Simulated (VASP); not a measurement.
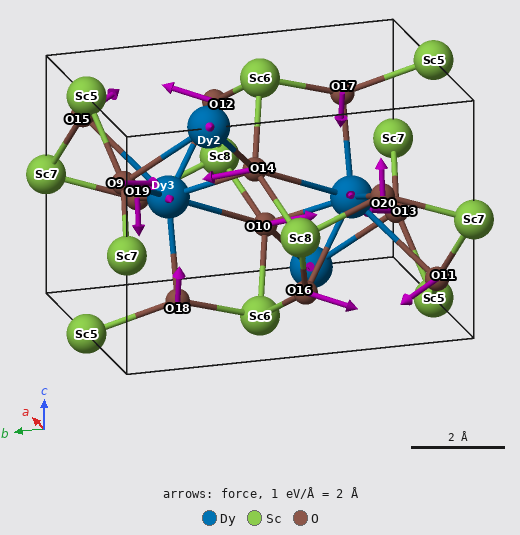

Starting geometry of crystalline DyScO$_{3}$ (set up in Pnma) with the computed forces as purple arrows. The picture is a ball-and-stick view of the cell of the calculation, seen from a free direction.

The run lets cell and atoms move.

The calculation used Kohn-Sham DFT of a periodic cell, PBEsol, VASP PAW PBE potentials, recommended, 4f in core in VASP.

The input:
```
SYSTEM = DyScO3
ALGO = Normal
EDIFF = 1E-6
EDIFFG = -0.01
ENCUT = 600
GGA = PS
IBRION = 2
ISIF = 3
ISMEAR = 0
LASPH = .TRUE.
LCHARG = .FALSE.
LREAL = .FALSE.
LWAVE = .FALSE.
NELM = 150
NSW = 60
PREC = Accurate
SIGMA = 0.05
```

Run as
```bash
cat potpaw_PBE.64/Dy_3/POTCAR potpaw_PBE.64/Sc_sv/POTCAR potpaw_PBE.64/O/POTCAR > POTCAR
mpirun -np 1 vasp_std > vasp.out
```

Q: What follows when this structure is relaxed?

A: It isn't relaxed: the largest force vector, on O atoms, is 0.60 eV/Å. The atoms end up moving mostly along the starting forces (cosine between the two patterns 0.90). Over 17 geometry steps the energy falls by 14.4 meV per atom. The largest force component goes from 0.51 to 0.0081 eV/Å. The pressure goes from −4.51 to 0.05 GPa. The largest moves relative to the cell, 0.063 Å, are those of O atoms. By element the largest moves are O 0.063 Å, Dy 0.029 Å. Sc stays in place. Cell: a 5.726 → 5.690 Å (−0.6 %), b 7.913 → 7.864 Å (−0.6 %), c 5.449 → 5.385 Å (−1.2 %). Volume −2.4 %. Some distances before and after: Dy–O 2.585 → 2.520 Å, Dy–O 2.306 → 2.243 Å, Dy–O 2.266 → 2.209 Å, Dy–Sc 3.310 → 3.265 Å. Among the angles between lasting bonds that change: Dy–O–Dy 125.7° → 128.9°, Sc–O–Sc 143.5° → 140.4°, Sc–O–Sc 139.8° → 137.0°. The space group stays Pnma (No. 62).

Cost: the PBEsol cell relaxation behind this (20 atoms in its input) took 64 min on one MPI rank of Intel Xeon 6975P-C (Granite Rapids). The host was shared with other jobs, which can slow a run.
